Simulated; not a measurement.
Input

```
crystal:
  lattice:
    - [0.0, 2.3885, 2.316845]
    - [2.3885, 0.0, 2.316845]
    - [2.3885, 2.3885, 0.0]
  atoms:
    - { symbol: B, position: [0.0, 0.0, 0.0] }
    - { symbol: As, position: [0.75, 0.75, 0.75] }
kpoints:
  mp_grid: { grid: [15, 15, 15] }
scf:
  occupations: { method: fermi_dirac, width: 0.03 }
hamiltonian:
  xc: pbe
  pseudopotentials: { kind: paw }
output:
  forces: true
  stress: true
  eigenvalues: true
  efg: { contact_densities: true }
  write_density: true
  write_potential: true
  elf: true
  volumetric_format: npy
```

Command:

```sh
dft run input.yaml --threads 1 --pin off --max-ram 3072MiB --backend cpu --events-out ev --progress --plain --runs-dir out
```

Below, planes, directions and counts refer to the conventional cell (a = 3.38 Å, b = 3.38 Å, c = 4.63 Å, α = 90.00°, β = 90.00°, γ = 90.00°).

Space group I-4m2; changed on purpose from its base cell (zz strain of -3 %, PAW files); computed pressure about 7 GPa in this cell.

Computed with DFT, PBE, PAW with the program's default frozen-core files, scalar-relativistic.

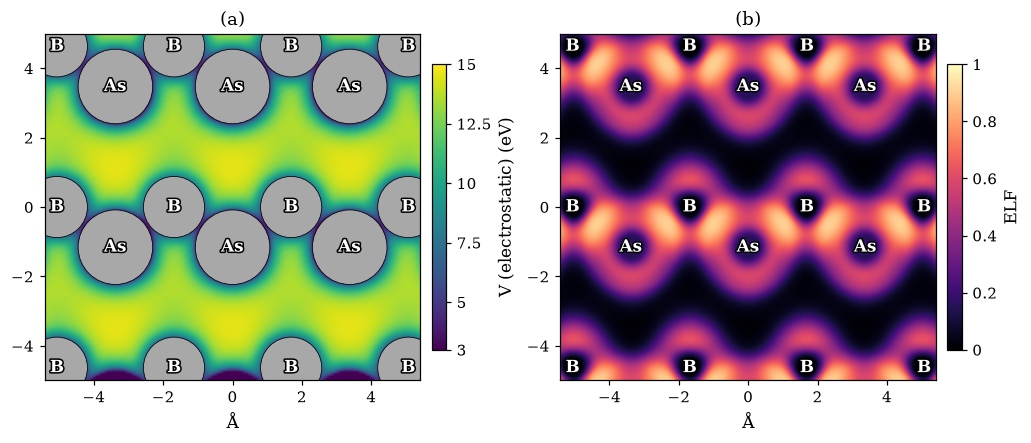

BAs. (a) electrostatic potential energy of an electron; (b) electron localisation function on the (100) plane of the conventional cell. Grey discs cover the atomic cores in the potential map.

In a PAW calculation such maps are meaningful between the atoms, not at the nuclei.

Read the bonding off the picture.

Answer.
- Atoms in the plane: B and As.
- B–As (2.05 Å): the ELF peaks at about 0.90 between the atoms (a covalent bond).
- Outside the cores the potential energy rises away from the atoms and is highest about 2.0 Å from the nearest atoms; its zero is arbitrary.

The run behind this (2 atoms in its input) took 10 s of wall time on one thread of Arm Neoverse V2, with a peak memory of 0.43 GiB. The host was shared, and the program was a development build.
